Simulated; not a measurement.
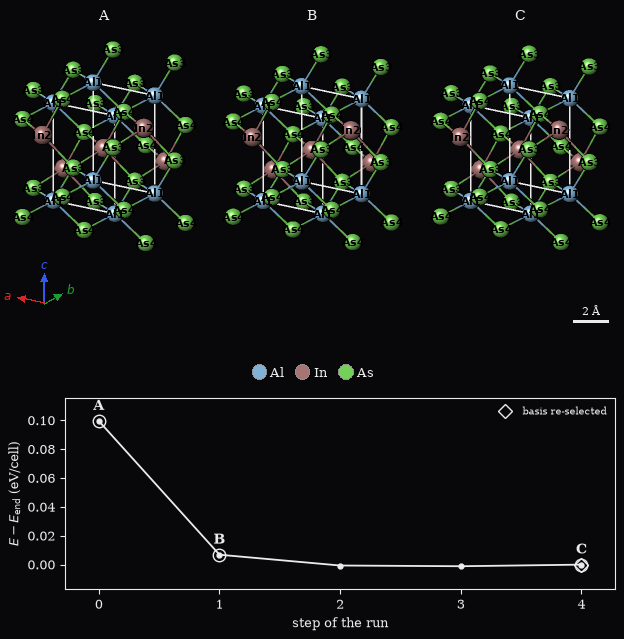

Frames of a relaxation of a crystal of AlInAs₂ (a generated structure, set up in P-4m2), marked on the history of the run. Style: ball-and-stick. Shown: the cell of the calculation, from a free direction.

Computed with an electronic-structure code, DFT PBEsol, scalar-relativistic, plane waves, PAW; settings changed.

Input file:
```yaml
crystal:
  lattice:
    - [4.2525899321, 0.0, 0.0]
    - [0.0, 4.2525899321, 0.0]
    - [0.0, 0.0, 6.0126401802]
  atoms:
    - { symbol: Al, position: [0.0, 0.0, 0.0] }
    - { symbol: In, position: [0.5, 0.5, 0.5] }
    - { symbol: As, position: [0.0, 0.5, 0.2334933427] }
    - { symbol: As, position: [0.5, 0.0, 0.7665066573] }
basis:
  ecutwfc: 420
kpoints:
  mp_grid: { grid: [10, 10, 8] }
hamiltonian:
  xc: pbesol
scf:
  occupations: { method: methfessel_paxton, width: 0.01 }
  mixing: { preconditioner: resta }
output:
  forces: true
  eigenvalues: true
  stress: true
relax:
  adjacent_minimum: "off"
  f_tol: 0.01
  max_steps: 60
  cell: { stress_tol: 0.1 }
```

Run as
```bash
dft run input.yaml --threads 1 --pin off --max-ram 2560MiB --backend cpu --events-out ev --progress --plain --runs-dir out
```

Question: Describe the path.

Answer: After 3 accepted moves (4 points after the start) the energy has fallen by 99.6 meV per cell of the calculation. Largest force component: 0.2 eV/Å at the start, 0.003 eV/Å at the end. The pressure goes from −3.79 to −0.03 GPa. At 1 point the geometry stayed and the basis and grid were re-selected for the new cell (energy shift of 1.1 meV per cell of the calculation at most each time). The largest moves relative to the cell, 0.025 Å, are those of As3 and As4. As3 goes along −c. In and Al stay in place. Cell: a = b 4.253 → 4.153 Å (−2.3 %), c 6.013 → 5.875 Å (−2.3 %). Volume −6.8 %. Near-neighbour distances that change, for instance: Al1–As3 2.548 → 2.475 Å, In2–As3 2.662 → 2.616 Å. The space group stays P-4m2 (No. 115). From step 0 to 1: volume −8.3 %, energy −92.7 meV per cell of the calculation. From step 1 to 4: volume +1.7 %, energy −6.9 meV per cell of the calculation.

| step | E − E(0), meV/atom | largest force component, eV/Å | pressure, GPa | volume, Å³/atom | note |
| --- | --- | --- | --- | --- | --- |
| 0 | 0.00 | 0.1973 | -3.79 | 27.184 |  |
| 1 | -23.18 | 0.1825 | 1.12 | 24.917 |  |
| 2 | -25.05 | 0.0643 | -0.14 | 25.377 |  |
| 3 | -25.17 | 0.0029 | -0.02 | 25.334 |  |
| 4 | -24.90 | 0.0030 | -0.03 | 25.334 | same geometry, new basis |

Time and hardware: the run behind this (4 atoms in its input) took 75 s on one thread of Intel Xeon 6975P-C (Granite Rapids), with a peak memory of 0.58 GiB. The host was shared, so the time is rough. The program was a development build.
